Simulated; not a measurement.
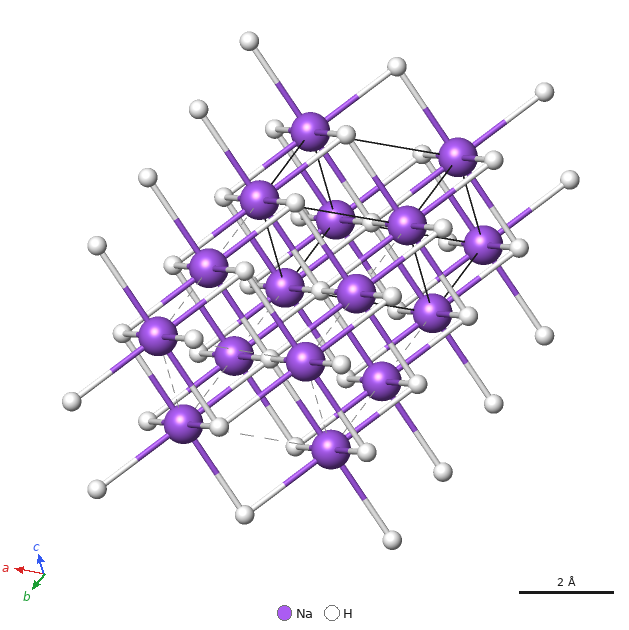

View from a general direction, drawn as a ball-and-stick model. Solid lines give the simulation cell, repeated here 1×3×1 times. Some neighbours outside the box are added.

Input for the calculation:
```yaml
crystal:
  lattice:
    - [0.0, 2.3975126521, 2.3975126521]
    - [2.3975126521, 0.0, 2.3975126521]
    - [2.3975126521, 2.3975126521, 0.0]
  atoms:
    - { symbol: Na, position: [0.0, 0.0, 0.0] }
    - { symbol: H, position: [0.5, 0.5, 0.5] }
kpoints:
  mp_grid: { grid: [6, 6, 6] }
hamiltonian:
  xc: pbe
scf:
  occupations: { method: fixed }
gw:
  n_empty_bands: 82
  ecut_chi: 120
  qp_bands: [v2, c2]
  qp_kpoints: band_edges
  screening: { model: contour_deformation }
```

Setup: G0W0 on PBE, plane waves, PAW; an energy cutoff of 420 eV, a 6×6×6 mesh of k-points, no spin polarisation.

Q: Is the electronic structure metallic or gapped?

A: An insulator with a GW gap of 6.01 eV on the k-mesh; by the Kohn–Sham levels that the GW step starts from, with a gap of 3.85 eV, indirect; the smallest direct gap is 4.67 eV.

Starting structure: a structure listed in the Materials Project. Earlier steps of the study may have refined or changed the cell and positions. An electronic-structure calculation with the program was run on it.

Cost: the run behind this (2 atoms in its input) needed 47 s (wall time) on one NVIDIA H100 GPU, with 2 threads of AMD EPYC 7R13 (Zen 3). The host was shared with other jobs. The program was a development build.
